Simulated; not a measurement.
## AlH₃O₃: field-gradient calculation (part 2 of 2)

The same run, continued: AlH₃O₃ (P-1, 14 atoms in the cell); DFT, PBE, plane waves, PAW, spin-polarised; cutoff 420 eV, 2×2×1 k-mesh, Fermi–Dirac smearing of 0.3 eV, collinear spins. The structure derives from a Materials Project entry. The settings are looser than a standard set-up, so the numbers are not reference values.

Geometry of the input (Å; fractional positions):
```
5.0629  0.0000  0.0000
2.4606  4.5204  0.0000
2.4001  1.4246  4.8510
Al 0.3252  0.3331  0.0067
Al 0.6748  0.6669  0.9933
H  0.4975  0.8462  0.4053
H  0.5025  0.1538  0.5947
H  0.1527  0.6253  0.3668
H  0.8473  0.3747  0.6332
H  0.8930  0.1361  0.2286
H  0.1070  0.8639  0.7714
O  0.5659  0.9362  0.2075
O  0.4341  0.0638  0.7925
O  0.3123  0.5543  0.2093
O  0.6877  0.4457  0.7907
O  0.9198  0.3138  0.2232
O  0.0802  0.6862  0.7768
```

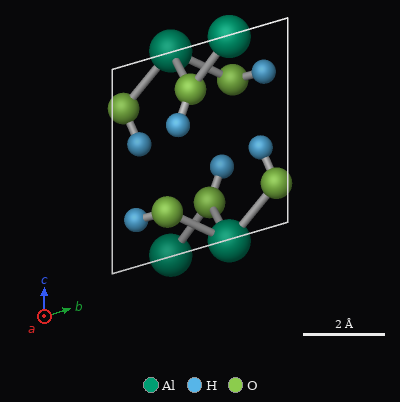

The structure (ball-and-stick view of the cell of the calculation, along the a axis).

**Output, continued**
```
Per-site moments (μB) at R_I (Å): [(3.336729893171445e-8, 0.778126827707351), (3.307783590744686e-8, 0.7781268277073506), (-1.8279788816857866e-8, 0.400948440390344), (-1.0996503316990174e-11, 0.40094844039034394), (3.812195002486017e-9, 0.40134822873110176), (1.6794319500704626e-9, 0.40134822873110193), (-1.7378151282363635e-8, 0.4013112382021595), (-1.715613085253728e-8, 0.4013112382021591), (-1.7865110527537063e-8, 0.400948440390344), (-3.907757235879612e-8, 0.40094844039034394), (-1.8391817221727655e-9, 0.40134822873110176), (1.711580985908028e-9, 0.40134822873110193), (-1.2802106211354106e-8, 0.4013112382021595), (-1.6415366191923196e-8, 0.4013112382021591)]
Free energy (F): -4583.572567 eV
Harris-Foulkes:  -4583.572567 eV  (|F-HF|=1.19e-10)
Internal energy: -4583.570004 eV  (E = F + TS)
E sigma→0 (E₀):  -4583.571286 eV
Entropy (-TS):   -0.002562 eV (-0.183 meV/atom)
Fermi energy:    4.934558 eV
--- Per-component energies (eV) ---
  E_band       = -209.540082
  E_kinetic    = 1197.877707
  E_local      = -2729.820291  (includes V_loc(G=0)·N_el)
  E_nonlocal   = 317.035841
  E_hartree    = 965.497970
  E_xc         = -578.114948
  E_vxc        = -695.205935  (∫ρ·V_xc dr)
  E_paw        = -1890.516691  (= ΣΔE_a)
  E_vpaw       = -230.431308  (= ΣTr[D̂ρ^β])
  E_aug_tail   = 0.007801  (compensation charges beyond the density's cutoff)
  E_ewald      = -1865.537392
  E_smearing   = -0.002562  (= −TS)
  E_closure    = -0.000000  (closes the sum)
  Σ components = -4583.572567   (vs F -4583.572567, Δ=0.00e0)
--- Forces (eV/Å), atoms counted from 1 ---
  atom   1  Al     0.07992305    -0.64794444    -0.10671613
  atom   2  Al    -0.07992200     0.64794365     0.10671380
  atom   3  H     -0.03317535    -0.06980766    -0.27576351
  atom   4  H      0.03317650     0.06980888     0.27575532
  atom   5  H      0.23810729    -0.15219860    -0.26757544
  atom   6  H     -0.23811075     0.15220381     0.26758240
  atom   7  H      0.04620427    -0.09520220    -0.03289996
  atom   8  H     -0.04621276     0.09518947     0.03290016
  atom   9  O      0.10354735    -0.53593391     0.16250768
  atom  10  O     -0.10354909     0.53593298    -0.16250356
  atom  11  O      0.14045215    -0.21556759     0.00132774
  atom  12  O     -0.14045039     0.21556380    -0.00133236
  atom  13  O      0.23046927    -0.32842882    -0.05748444
  atom  14  O     -0.23046225     0.32843809     0.05749031
  max |Σ_I F_I| component: 2.70e-6 eV/Å
--- Stress (GPa, compression-positive) ---
        1.270052      -0.538121       0.039368
       -0.538113      -0.049399      -1.646716
        0.039373      -1.646715      -1.231324
  P = ⅓ Tr σ = -0.0036 GPa (-0.036 kbar)
--- PAW observables at the nuclei: V_zz in 10²¹ V/m², potentials from the cell's mean, atoms counted from 1 ---
  atom   1  Al V_zz =    -0.258860   η = 0.9968   by run symmetry: allowed   C_q = -0.9176 MHz
            electrostatic potential = -1225.092742 V   contact ρ = 10077.913117 e/Å³   contact ρ_s (e/Å³): all electrons +0.000002, valence +0.000002
  atom   2  Al V_zz =    -0.258860   η = 0.9968   by run symmetry: allowed   C_q = -0.9176 MHz
            electrostatic potential = -1225.092742 V   contact ρ = 10077.913117 e/Å³   contact ρ_s (e/Å³): all electrons +0.000002, valence +0.000002
  atom   3  H  V_zz =    +4.135497   η = 0.0538   by run symmetry: allowed   C_q = +0.2858 MHz
            electrostatic potential = -36.793174 V   contact ρ = 3.036631 e/Å³   contact ρ_s (e/Å³): all electrons -0.000000, valence -0.000000
  atom   4  H  V_zz =    +4.135501   η = 0.0538   by run symmetry: allowed   C_q = +0.2858 MHz
            electrostatic potential = -36.793173 V   contact ρ = 3.036632 e/Å³   contact ρ_s (e/Å³): all electrons -0.000000, valence -0.000000
  atom   5  H  V_zz =    +4.104877   η = 0.0567   by run symmetry: allowed   C_q = +0.2837 MHz
            electrostatic potential = -36.397029 V   contact ρ = 2.979107 e/Å³   contact ρ_s (e/Å³): all electrons +0.000000, valence +0.000000
  atom   6  H  V_zz =    +4.104870   η = 0.0567   by run symmetry: allowed   C_q = +0.2837 MHz
            electrostatic potential = -36.397029 V   contact ρ = 2.979105 e/Å³   contact ρ_s (e/Å³): all electrons +0.000000, valence +0.000000
  atom   7  H  V_zz =    +4.103863   η = 0.0309   by run symmetry: allowed   C_q = +0.2836 MHz
            electrostatic potential = -36.613744 V   contact ρ = 3.031178 e/Å³   contact ρ_s (e/Å³): all electrons -0.000000, valence -0.000000
  atom   8  H  V_zz =    +4.103854   η = 0.0309   by run symmetry: allowed   C_q = +0.2836 MHz
            electrostatic potential = -36.613743 V   contact ρ = 3.031176 e/Å³   contact ρ_s (e/Å³): all electrons -0.000000, valence -0.000000
  atom   9  O  V_zz =   +12.142074   η = 0.5504   by run symmetry: allowed   C_q = -7.5101 MHz
            electrostatic potential = -618.928842 V   contact ρ = 2154.103580 e/Å³   contact ρ_s (e/Å³): all electrons -0.000001, valence -0.000001
  atom  10  O  V_zz =   +12.142067   η = 0.5504   by run symmetry: allowed   C_q = -7.5101 MHz
            electrostatic potential = -618.928804 V   contact ρ = 2154.103571 e/Å³   contact ρ_s (e/Å³): all electrons -0.000001, valence -0.000001
  atom  11  O  V_zz =   +13.531060   η = 0.5498   by run symmetry: allowed   C_q = -8.3693 MHz
            electrostatic potential = -618.733377 V   contact ρ = 2153.304762 e/Å³   contact ρ_s (e/Å³): all electrons +0.000000, valence +0.000000
  atom  12  O  V_zz =   +13.531062   η = 0.5498   by run symmetry: allowed   C_q = -8.3693 MHz
            electrostatic potential = -618.733438 V   contact ρ = 2153.304779 e/Å³   contact ρ_s (e/Å³): all electrons +0.000000, valence +0.000000
  atom  13  O  V_zz =   +12.322769   η = 0.3985   by run symmetry: allowed   C_q = -7.6219 MHz
            electrostatic potential = -618.751210 V   contact ρ = 2154.630356 e/Å³   contact ρ_s (e/Å³): all electrons -0.000000, valence -0.000000
  atom  14  O  V_zz =   +12.322773   η = 0.3985   by run symmetry: allowed   C_q = -7.6219 MHz
            electrostatic potential = -618.751297 V   contact ρ = 2154.630380 e/Å³   contact ρ_s (e/Å³): all electrons -0.000001, valence -0.000001
--- Band table (eV; the first three rows and the last of 8) ---
  k-point 0 ↑: bands = ["-16.6311", "-15.3304", "-15.3148", "-15.2099", "-15.0837", "-14.8596", "-5.1974", "-4.1354", "-3.6481", "-3.0142", "-2.6199", "-2.2346", "-1.8442", "-0.9785", "-0.1752", "-0.0028", "0.2632", "0.6994", "1.0970", "1.5916", "1.9241", "2.0281", "2.0591", "2.2337", "7.0338", "10.4697", "11.6779", "12.6421", "12.7722", "13.2905", "13.6426", "14.3739", "14.5397", "14.7410", "15.0655", "15.5320", "16.3211", "16.5322", "16.7452", "17.2470", "18.1006", "18.7866", "18.8168", "19.3808", "19.8656", "20.2384", "20.9077", "21.4850", "22.2079", "23.0795", "23.3129", "23.9357", "24.1075", "24.6530", "24.9047"]
  k-point 1 ↑: bands = ["-16.2339", "-15.7216", "-15.3766", "-15.2185", "-15.0890", "-14.9050", "-4.9778", "-4.2956", "-3.8413", "-2.9154", "-2.2102", "-2.1037", "-1.4923", "-0.6617", "-0.2802", "-0.1675", "0.4432", "0.7798", "0.8846", "1.0336", "1.6661", "1.7291", "1.9956", "2.1095", "9.3946", "9.5439", "10.7802", "11.5658", "13.3132", "13.5581", "13.7577", "14.0492", "14.8141", "14.9560", "15.4062", "15.4170", "16.0471", "16.2929", "16.4225", "17.2083", "17.7668", "18.1563", "18.7680", "18.8890", "19.6822", "20.3707", "20.5387", "21.1496", "21.6061", "22.1457", "23.4274", "23.6689", "24.2956", "24.4875", "25.6524"]
  k-point 2 ↑: bands = ["-16.0697", "-15.9330", "-15.3233", "-15.1731", "-15.1620", "-14.8923", "-4.9196", "-4.2113", "-4.0520", "-2.6395", "-2.5229", "-2.1609", "-1.0901", "-0.6643", "-0.6375", "0.0386", "0.2681", "0.9186", "0.9982", "1.1080", "1.2757", "1.6167", "2.1065", "2.2684", "9.4193", "9.7290", "10.9841", "11.7274", "12.8259", "13.2700", "13.5087", "13.7555", "14.3283", "14.8808", "15.7181", "15.7944", "16.3223", "16.5703", "17.0541", "17.3594", "17.6243", "18.0176", "18.4359", "18.8297", "20.1932", "20.5074", "20.8444", "21.3002", "21.4397", "21.8297", "22.8773", "23.3173", "24.2643", "24.7416", "25.0187"]
  k-point 3 ↓: bands = ["-15.9615", "-15.8475", "-15.4691", "-15.2408", "-15.1932", "-14.8824", "-4.8094", "-4.1182", "-3.7634", "-2.8473", "-2.5343", "-2.0739", "-1.4370", "-0.9939", "-0.4640", "-0.1227", "0.5531", "0.9156", "0.9758", "1.1173", "1.3825", "1.7935", "1.8896", "2.1317", "9.7390", "9.9002", "11.3971", "12.1032", "12.2716", "12.5282", "13.2699", "13.8472", "14.4374", "14.8295", "15.4053", "15.5243", "16.3004", "16.5696", "16.8872", "17.2825", "17.5192", "18.4016", "18.5813", "19.0475", "20.4121", "20.9657", "21.1042", "21.2859", "21.7105", "22.1548", "23.7348", "23.8786", "24.5409", "24.6675", "24.8852"]
--- Löwdin populations: 14 sites ---
  site symbol       q [e]    m [muB]
     0     Al      1.7180     0.0000
     1     Al      1.7180     0.0000
     2      H      0.6179    -0.0000
     3      H      0.6179    -0.0000
     4      H      0.6133    -0.0000
     5      H      0.6133    -0.0000
     6      H      0.6163    -0.0000
     7      H      0.6163    -0.0000
     8      O      6.7404    -0.0000
     9      O      6.7404    -0.0000
    10      O      6.7443    -0.0000
    11      O      6.7443    -0.0000
    12      O      6.7450    -0.0000
    13      O      6.7450    -0.0000
  spilling = 0.008531 (of n_electrons = 48.000000)
```

Run time: the run behind this (14 atoms in its input) needed 4.3 s (wall time) on one thread of AMD EPYC 9R45 (Zen 5), with a peak memory of 0.44 GiB. Launch command: `dft run input.yaml --threads 1 --pin off --max-ram 3072MiB --backend cpu --events-out ev --progress --plain --runs-dir out`. The host was shared with other jobs. The program was a development build.
